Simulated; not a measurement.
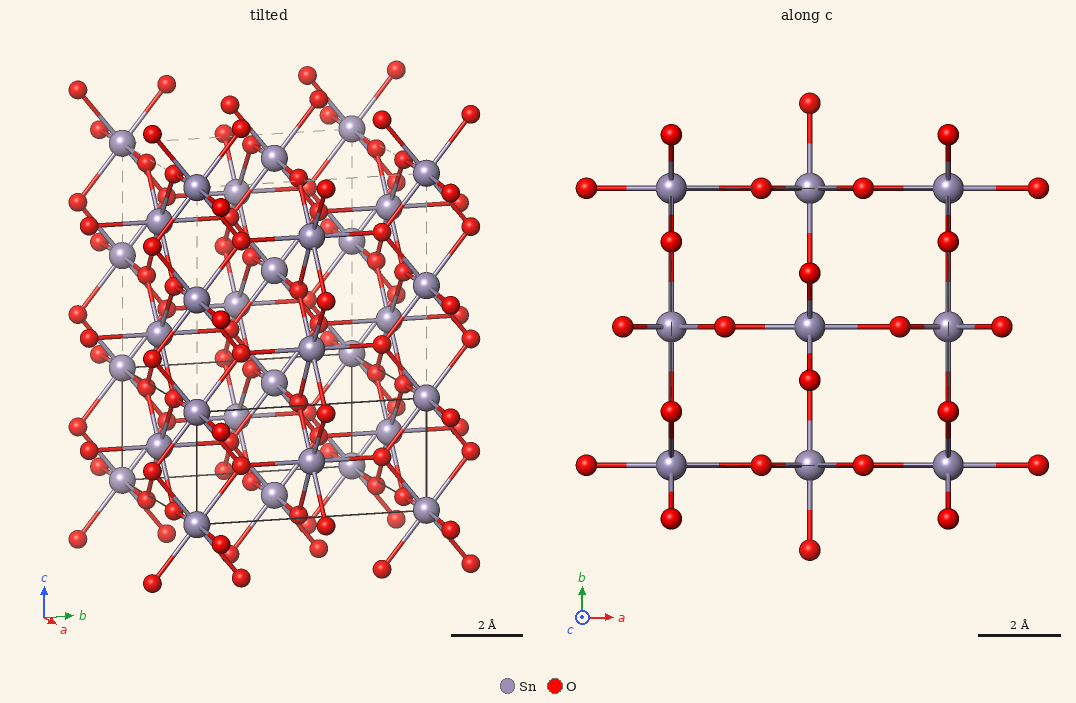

A ball-and-stick rendering, viewed slightly off an axis and along the c axis. The structure is repeated 1×1×3 times; solid lines mark one conventional unit cell. Some atoms of the next cells are drawn as well.

SnO₂, space group Cm (No. 8), a = 6.83 Å, b = 6.83 Å, c = 3.24 Å, α = 90.00°, β = 90.00°, γ = 90.00°.

Method used: unnamed code, DFT PBE, scalar-relativistic, plane waves, PAW. It ran with an energy cutoff of 420 eV, k-points about 0.24 Å⁻¹ apart, Gaussian smearing of 0.05 eV, no spin polarisation.

**Predict the gap.**

A semiconductor at this level, with a gap of 0.77 eV on the k-mesh (the true edges may lie between mesh points, so the gap can be somewhat smaller).

**What is the computed pressure?**

The computed pressure is 3.3 GPa (compressed: it would expand). The stress isn't hydrostatic: its largest component is 4.4 GPa in size.

The cell started as a measured structure from the Crystallography Open Database. The cell was then strained or its atoms displaced on purpose. The program was used for an electronic-structure calculation on it.

At this level of theory the cell isn't at rest (force components up to 2.9 eV/Å), so its distances can differ from those at equilibrium, the more so the softer the solid.

Run time: the PBE single point behind this (6 atoms in its input) took 24 s of wall time on one thread of Arm Neoverse V1, with a peak memory of 0.41 GiB. Launch command: `dft run input.yaml --threads 1 --pin off --max-ram 2560MiB --backend cpu --events-out ev --progress --plain --runs-dir out`. The host was shared with other jobs. The program was a development build.
